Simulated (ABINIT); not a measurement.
## Hubbard response calculation, with input and output: NaVS2 (part 1 of 2)

- system: NaVS2 (P-3m1, 4 atoms in the cell)
- method: Kohn-Sham DFT of a periodic cell, LDA, DFT+U, JTH PAW LDA v2.0, spin-polarised (ABINIT 10.8.3)

The structure derives from a Materials Project entry. The run did not end well.

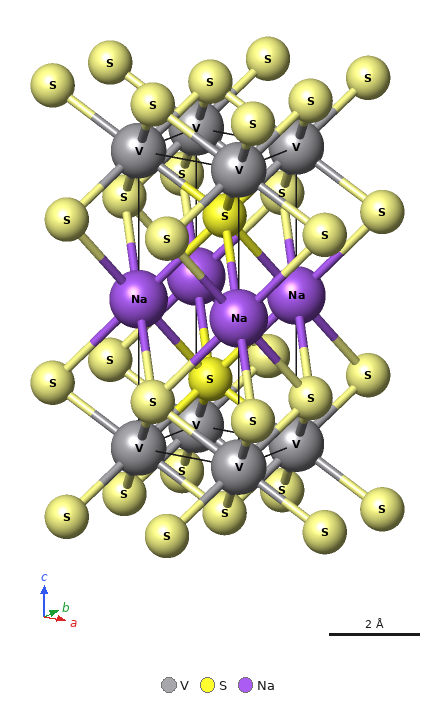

The structure (ball-and-stick view of the cell of the calculation, seen slightly off an axis; neighbours outside the cell are drawn fainter). An atom can appear more than once, as a periodic image. Near neighbours in the periodic cell (some may lie outside the picture): V has 6 S at 2.45 Å; S has 3 Na at 2.86 Å and 3 V at 2.45 Å; Na has 6 S at 2.86 Å.

The input:
```
# Pseudopotentials
pp_dirpath "./"
pseudos "V.LDA_PW-JTH.xml, S.LDA_PW-JTH.xml, Na.LDA_PW-JTH.xml"

# Structure
structure "poscar:POSCAR"
natom 4

# Plane-wave basis
ecut 30.0
pawecutdg 52.0

# k points
kptopt 2
ngkpt 4 4 2
nshiftk 1
shiftk 0.0 0.0 0.0

# Exchange and correlation
ixc 7

# Bands and occupations
nband 22
occopt 3
tsmear 0.05 eV

# Spin
nsppol 2
spinat
     0.0000000000     0.0000000000     2.0000000000
     0.0000000000     0.0000000000     0.0000000000
     0.0000000000     0.0000000000     0.0000000000
     0.0000000000     0.0000000000     0.0000000000
nsym 1

# DFT+U
usepawu 1
lpawu 2 -1 -1
upawu 2.0 0.0 0.0 eV
jpawu 0.0 0.0 0.0 eV
dmatpuopt 2

# SCF cycle
nstep 120
tolvrs 1.0e-9

# Output
prteig 0
prtebands 0
prtden 0
```

File POSCAR:
```
NaVS2
1.0
    3.5491938554      0.0000000000      0.0000000000
   -1.7745969277      3.0736920417      0.0000000000
    0.0000000000      0.0000000000      6.6880470000
V S Na
1 2 1
Direct
    0.0000000000      0.0000000000      0.0000000000  V
    0.3333333333      0.6666666667      0.2020420000  S
    0.6666666667      0.3333333333      0.7979580000  S
    0.0000000000      0.0000000000      0.5000000000  Na
```

Machine: 1 thread of Arm Neoverse V2, 112 GiB of memory available, shared host.

Launched with:
```bash
abinit gs.abi > log 2>&1
```

Log:
```
.Version 10.8.3 of ABINIT
 Symmetries : space group P1 (#  1); Bravais aP (primitive triclinic)
================================================================================
 Values of the parameters that define the memory need of the present run
     intxc =       0    ionmov =       0      iscf =      17    lmnmax =      18
     lnmax =       6     mgfft =      64  mpssoang =       3    mqgrid =    4103
     natom =       4  nloc_mem =       2    nspden =       2   nspinor =       1
    nsppol =       2      nsym =       1    n1xccc =       1    ntypat =       3
    occopt =       3   xclevel =       1
       mpw =        3872          nfft =       82944          nkpt =          20
 PAW method is used; the additional fine FFT grid is defined by:
   mgfftf=        90    nfftf =    182250
================================================================================
================================================================================

--------------------------------------------------------------------------------
------------- Echo of variables that govern the present computation ------------
--------------------------------------------------------------------------------
 -outvars: echo values of preprocessed input variables --------
            acell      1.0000000000E+00  1.0000000000E+00  1.0000000000E+00 Bohr
              amu      5.09415000E+01  3.20660000E+01  2.29897680E+01
             ecut      3.00000000E+01 Hartree
              ixc           7
           kptopt           2
         kptrlatt        4    0    0      0    4    0      0    0    2
          kptrlen      2.52771543E+01
            lpawu           2      -1      -1
            natom           4
            nband          22
            ngfft          36      36      64
          ngfftdg          45      45      90
             nkpt          20
           nspden           2
           nsppol           2
            nstep         120
             nsym           1
           ntypat           3
           occopt           3
        pawecutdg      5.20000000E+01 Hartree
           prtden           0
        prtebands           0
           prteig           0
            rprim      6.7070043545E+00  0.0000000000E+00  0.0000000000E+00
                      -3.3535021772E+00  5.8084361542E+00  0.0000000000E+00
                       0.0000000000E+00  0.0000000000E+00  1.2638577147E+01
          spgroup           1
           spinat      0.0000000000E+00  0.0000000000E+00  2.0000000000E+00
                       0.0000000000E+00  0.0000000000E+00  0.0000000000E+00
                       0.0000000000E+00  0.0000000000E+00  0.0000000000E+00
                       0.0000000000E+00  0.0000000000E+00  0.0000000000E+00
           tolvrs      1.00000000E-09
           tsmear      1.83746611E-03 Hartree
            typat      1  2  2  3
            upawu      7.34986444E-02  0.00000000E+00  0.00000000E+00 Hartree
          usepawu           1
           useylm           1
           xangst      0.0000000000E+00  0.0000000000E+00  0.0000000000E+00
                      -1.7745960585E-10  2.0491280279E+00  1.3512663920E+00
                       1.7745969279E+00  1.0245640138E+00  5.3367806080E+00
                       0.0000000000E+00  0.0000000000E+00  3.3440235000E+00
            xcart      0.0000000000E+00  0.0000000000E+00  0.0000000000E+00
                      -3.3535005347E-10  3.8722907697E+00  2.5535234040E+00
                       3.3535021776E+00  1.9361453845E+00  1.0085053743E+01
                       0.0000000000E+00  0.0000000000E+00  6.3192885736E+00
             xred      0.0000000000E+00  0.0000000000E+00  0.0000000000E+00
                       3.3333333330E-01  6.6666666670E-01  2.0204200000E-01
                       6.6666666670E-01  3.3333333330E-01  7.9795800000E-01
                       0.0000000000E+00  0.0000000000E+00  5.0000000000E-01
            znucl       23.00000   16.00000   11.00000

================================================================================

 chkinp: Checking input parameters for consistency.

================================================================================
== DATASET  1 ==================================================================

--- !DatasetInfo
iteration_state: {dtset: 1, }
dimensions: {natom: 4, nkpt: 20, mband: 22, nsppol: 2, nspinor: 1, nspden: 2, mpw: 3872, }
cutoff_energies: {ecut:  30.0, pawecutdg:  52.0, }
electrons: {nelect:   3.40000000E+01, charge:   0.00000000E+00, occopt:   3.00000000E+00, tsmear:   1.83746611E-03, }
meta: {optdriver: 0, ionmov: 0, optcell: 0, iscf: 17, paral_kgb: 0, }
...

 Exchange-correlation functional for the present dataset will be:
  LDA: Perdew-Wang 92 LSD fit to Ceperley-Alder data - ixc=7
  J.P.Perdew and Y.Wang, PRB 45, 13244 (1992)

 Real(R)+Recip(G) space primitive vectors, cartesian coordinates (Bohr,Bohr^-1):
 R(1)=  6.7070044  0.0000000  0.0000000  G(1)=  0.1490979  0.0860817  0.0000000
 R(2)= -3.3535022  5.8084362  0.0000000  G(2)=  0.0000000  0.1721634  0.0000000
 R(3)=  0.0000000  0.0000000 12.6385771  G(3)=  0.0000000  0.0000000  0.0791228
 Unit cell volume ucvol=  4.9236366E+02 bohr^3
 Angles (23,13,12)=  9.00000000E+01  9.00000000E+01  1.20000000E+02 degrees

 Coarse grid specifications (used for wave-functions):

 getcut: wavevector=  0.0000  0.0000  0.0000  ngfft=  36  36  64
         ecut(hartree)=     30.000   => boxcut(ratio)=   2.05379

 Fine grid specifications (used for densities):

 getcut: wavevector=  0.0000  0.0000  0.0000  ngfft=  45  45  90
         ecut(hartree)=     52.000   => boxcut(ratio)=   2.02096

--- Pseudopotential description ------------------------------------------------
- pspini: atom type   1  psp file is ./V.LDA_PW-JTH.xml
 Pseudopotential format is: paw10
 basis_size (lnmax)=  6 (lmn_size= 18), orbitals=   0   0   1   1   2   2
 Spheres core radius: rc_sph= 2.21062609
 Shapefunction is BESSEL type: shapef(r,l)=aa(1,l)*jl(q(1,l)*r)+aa(2,l)*jl(q(2,l)*r)
 Radius for shape functions =  2.01138968
 Compensation charge density is not taken into account in XC energy/potential

- pspini: atom type   2  psp file is ./S.LDA_PW-JTH.xml
 Pseudopotential format is: paw10
 basis_size (lnmax)=  4 (lmn_size=  8), orbitals=   0   0   1   1
 Spheres core radius: rc_sph= 1.90380259
 Shapefunction is SIN type: shapef(r)=[sin(pi*r/rshp)/(pi*r/rshp)]**2
 Radius for shape functions =  1.40128485
 Compensation charge density is not taken into account in XC energy/potential

- pspini: atom type   3  psp file is ./Na.LDA_PW-JTH.xml
 Pseudopotential format is: paw10
 basis_size (lnmax)=  4 (lmn_size=  8), orbitals=   0   0   1   1
 Spheres core radius: rc_sph= 1.60198715
 Shapefunction is SIN type: shapef(r)=[sin(pi*r/rshp)/(pi*r/rshp)]**2
 Radius for shape functions =  1.40530451
 Compensation charge density is not taken into account in XC energy/potential

   1.52310576E+03                                ecore*ucvol(ha*bohr**3)
--------------------------------------------------------------------------------

 ******************************************
 DFT+U Method used: FLL
 ******************************************

================================================================================

--- !BeginCycle
iteration_state: {dtset: 1, }
solver: {iscf: 17, nstep: 120, nline: 4, wfoptalg: 10, }
tolerances: {tolvrs: 1.00E-09, }
...

     iter   Etot(hartree)      deltaE(h)  residm     nres2   difmagsph maxmagsph
 ETOT  1  -140.08734060194    -1.401E+02 3.281E+00 1.866E+01 1.904E+00 1.904E+00
 ETOT  2  -141.15829179358    -1.071E+00 3.770E-01 9.431E+01 7.133E-01 1.191E+00
 ETOT  3  -141.06187206363     9.642E-02 2.418E-01 2.273E+01 4.221E-01 1.613E+00
 ETOT  4  -141.03734836935     2.452E-02 6.986E-02 4.767E+00 1.259E-01 1.739E+00
 ETOT  5  -141.03366783383     3.681E-03 2.354E-02 6.326E-01 7.895E-02 1.818E+00
 ETOT  6  -141.03504357378    -1.376E-03 8.304E-03 6.225E-01 1.437E-02 1.804E+00
 ETOT  7  -141.03579542086    -7.518E-04 7.984E-03 3.273E-01 3.765E-02 1.841E+00
 ETOT  8  -141.03578773322     7.688E-06 2.480E-03 3.649E-02 2.071E-02 1.821E+00
 ETOT  9  -141.03589836234    -1.106E-04 2.228E-03 2.791E-02 4.864E-04 1.820E+00
 ETOT 10  -141.03600051376    -1.022E-04 1.856E-03 1.159E-02 1.779E-03 1.818E+00
[... 100 further cycles ...]
 ETOT  111  -141.03603446325    -6.058E-08 1.470E-05 1.294E-06 2.688E-06 1.819E+00
 ETOT  112  -141.03603443275     3.049E-08 3.069E-05 1.690E-06 1.492E-06 1.819E+00
 ETOT  113  -141.03603449752    -6.477E-08 1.447E-05 1.300E-06 2.009E-06 1.819E+00
 ETOT  114  -141.03603444980     4.773E-08 2.402E-05 1.896E-06 2.240E-06 1.819E+00
 ETOT  115  -141.03603447601    -2.622E-08 1.396E-05 1.895E-06 4.356E-06 1.819E+00
 ETOT  116  -141.03603447969    -3.681E-09 2.291E-05 2.102E-06 2.461E-06 1.819E+00
 ETOT  117  -141.03603460162    -1.219E-07 1.313E-05 1.052E-06 5.170E-06 1.819E+00
 ETOT  118  -141.03603463101    -2.939E-08 1.683E-05 2.321E-06 7.171E-06 1.819E+00
 ETOT  119  -141.03603466687    -3.587E-08 1.614E-05 1.941E-06 7.711E-06 1.819E+00
 ETOT  120  -141.03603435056     3.163E-07 1.520E-05 3.669E-06 1.024E-05 1.819E+00
```

Cost: the ABINIT run behind this (4 atoms in its input) lasted 13 min of wall time on one thread of Arm Neoverse V2. The machine was shared, so the time is rough.
